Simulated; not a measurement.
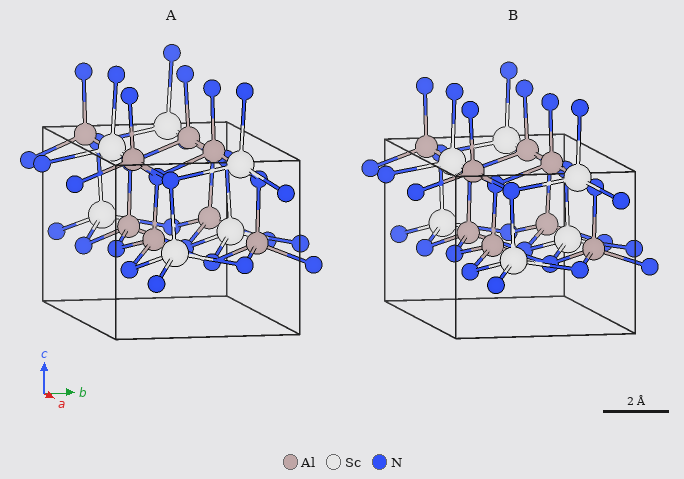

Two geometries of solid ScAl₂N₃ (a generated structure, set up in Cmc2_1) (coarse preliminary run), drawn at one scale. One is the start of a relaxation, the other its converged end. Style: ball-and-stick. Shown: the conventional cell (2 times the calculation's cell), slightly off an axis. Lengths and directions refer to the drawn axes.

Method: DFT PBE, scalar-relativistic, plane waves, PAW. Settings: plane-wave cutoff 420 eV; k-point mesh 4 × 4 × 4; occupations gaussian; smearing width 0.1 eV; no spin polarisation; cell and atoms relaxed; force threshold 0.05 eV/Å; at most 60 steps.

**Which of the two is the end point?**

Structure B is the relaxed one. Case: In → Sc on all its sites, cell and atoms relaxed. After 4 accepted moves (5 points after the start) the energy has fallen by 107 meV per atom. Largest force component: 0.81 eV/Å at the start, 0.016 eV/Å at the end. Pressure: −16.43 GPa at the start and −0.31 GPa at the end. At 1 point the geometry stayed and the basis and grid were re-selected for the new cell (energy shift of 2.0 meV per atom at most each time). The largest moves relative to the cell, 0.073 Å, are those of Sc and N atoms. By element the largest moves are N 0.073 Å, Sc 0.072 Å, Al 0.017 Å. Cell: a 10.128 → 9.881 Å (−2.4 %), b 5.824 → 5.680 Å (−2.5 %), c 5.406 → 5.030 Å (−7.0 %). Volume −11.5 %. Near-neighbour distances that change, for instance: Sc–Sc 3.406 → 3.226 Å, N–Sc 2.246 → 2.101 Å, N–Sc 2.254 → 2.123 Å, N–Sc 2.270 → 2.169 Å. Among the angles between lasting bonds that change: Al–N–Sc 104.3° → 108.6°, Al–N–Sc 103.9° → 108.2°, Al–N–Al 113.6° → 109.8°. The space group stays Cmc2_1 (No. 36). Cost: 48 s on 2 threads of Arm Neoverse V2 (shared host), peak memory 0.46 GiB.
